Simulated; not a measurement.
Cell and atoms:

```cif
data_structure
_symmetry_space_group_name_H-M 'P 1'
_symmetry_Int_Tables_number 1
_cell_length_a 2.7270
_cell_length_b 2.7270
_cell_length_c 2.7270
_cell_angle_alpha 90.000
_cell_angle_beta 90.000
_cell_angle_gamma 90.000
_cell_volume 20.28
loop_
_atom_site_label
_atom_site_type_symbol
_atom_site_fract_x
_atom_site_fract_y
_atom_site_fract_z
_atom_site_occupancy
Si1 Si 0.50000 0.50000 0.50000 1
Fe1 Fe 0.00000 0.00000 0.00000 1
```

Work out the structure from the coordinates.

Answer. The structure is one of FeSi. It belongs to space group Pm-3m (No. 221) and has a primitive cubic lattice. Type of structure: caesium chloride (CsCl, B2) type. One cell contains 1 Fe, 1 Si, 2 atoms in all. The neighbours of Si are eight Fe in a cubic arrangement at 2.36 Å. Each Fe atom is coordinated by eight Si in a cubic arrangement at 2.36 Å. Some metal-metal contacts may not be counted. The bonds build a three-dimensional framework.

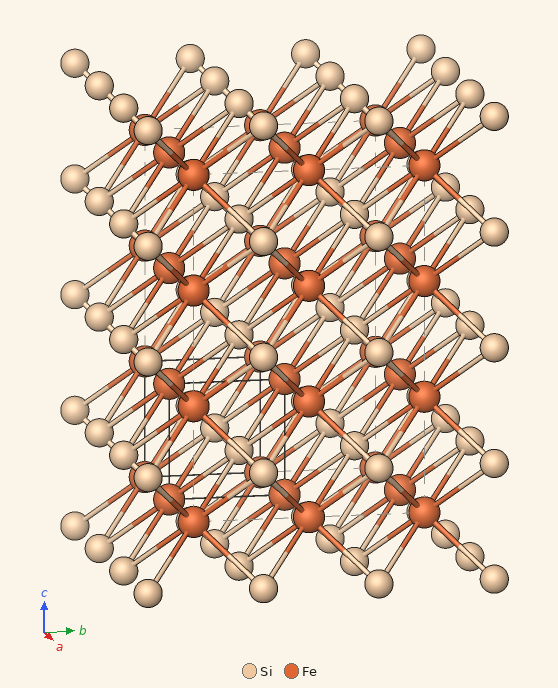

This ball-and-stick model is shown slightly off an axis. A 2×2×3 array of cells is drawn; the conventional unit cell has the solid edges. A few atoms beyond the faces are included.

The structure was taken from a structure listed in the Materials Project, with elements exchanged, so it need not be a known form of the compound. The final geometry of a relaxation with DFT r2SCAN, scalar-relativistic, plane waves, PAW is shown.

Run time: the r2SCAN cell relaxation behind this (2 atoms in its input) took 65 s of wall time on one thread (processor not recorded). The program was a development build.
